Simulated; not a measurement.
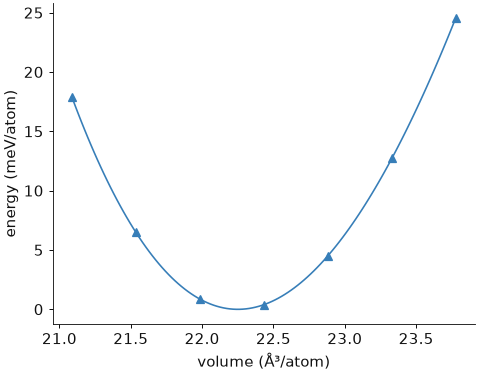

Plotted: energy against volume.

How it was computed, with an electronic-structure code: plane-wave DFT, no spin polarisation; energies at scaled volumes of the given cell, shape and fractions fixed, counted from the fit's minimum, third-order Birch-Murnaghan fit. Level: LDA.

### For which of these solids was it computed?
A. KZnF₃, Pm-3m (No. 221)
B. InTe, Fm-3m (No. 225)
C. BaS, Fm-3m (No. 225)
D. SnS₂, P-3m1 (No. 164)

D, SnS₂: energy from 0.39 meV/atom to 24.58 meV/atom, V0 22.25 Å³/atom, B0 85.2 GPa. The others give: KZnF₃, energy from 0.07 meV/atom to 45.13 meV/atom, V0 12.54 Å³/atom, B0 96.1 GPa; InTe, energy from 0.21 meV/atom to 30.94 meV/atom, V0 28.44 Å³/atom, B0 52.3 GPa; BaS, energy from 0.23 meV/atom to 57.18 meV/atom, V0 30.83 Å³/atom, B0 50.9 GPa.

For SnS₂, limits of the calculation: the atomic fractions, and in a volume scan the shape, are frozen while scaling, which makes layered, chain and framework solids too stiff.

Timing: 4 timed runs behind this (LDA equation of state; inputs of 2 to 5 atoms) took 8 to 12 s of wall time each, on one thread of Intel Xeon at 2.3 GHz. The hosts were shared, and the program was a development build.
